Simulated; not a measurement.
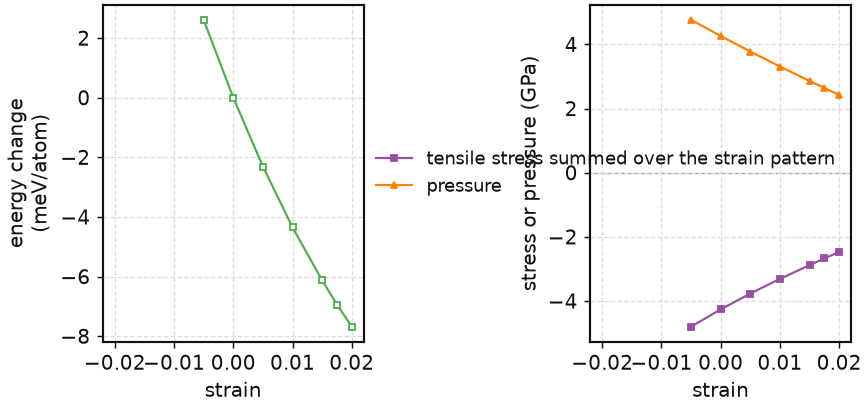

Plotted: energy change, tensile stress summed over the strain pattern and pressure against strain for CdAg, space group Pm-3m (No. 221).

The given structure:
```
CELL_PARAMETERS angstrom
3.33000 0.00000 0.00000
0.00000 3.33000 0.00000
0.00000 0.00000 3.33000
ATOMIC_POSITIONS crystal
Cd 0.50000 0.50000 0.50000
Ag 0.00000 0.00000 0.00000
```

Calculation: homogeneous strain of a crystal along one Voigt pattern with engineering shear, fractional coordinates fixed, by plane-wave density functional theory with PAW datasets, free energies less that of the undisturbed cell, pressure positive in compression; scalar-relativistic. Level: PBE, no spin polarisation.

```
       setting                                                          value
   wave cutoff                                                         420 eV
        k mesh                                                       14×14×14
   occupations                                                       Gaussian
smearing width                                                        0.15 eV
       k shift                                         (0, 0, 0) (mesh steps)
         start                                                       as given
strain pattern  (0, 0, 1, 0, 0, 0) (xx yy zz yz xz xy with engineering shear)
```

The points at strain −0.0200, −0.0150 and −0.0100 are left out of the plot. What values does the calculation give there?

```csv
strain,energy change (meV/atom),tensile stress summed over the strain pattern (GPa),pressure (GPa)
-0.0200,12.43,-6.587,6.386
-0.0150,8.81,-5.975,5.827
-0.0100,5.54,-5.376,5.287
```

Note: reference crystal is not relaxed.

Time and hardware: 10 of the runs behind this (PBE single point; inputs of 2 atoms) took 2 to 4.4 s of wall time each (median 4.4 s), on one thread (processor not recorded). The program was a development build.
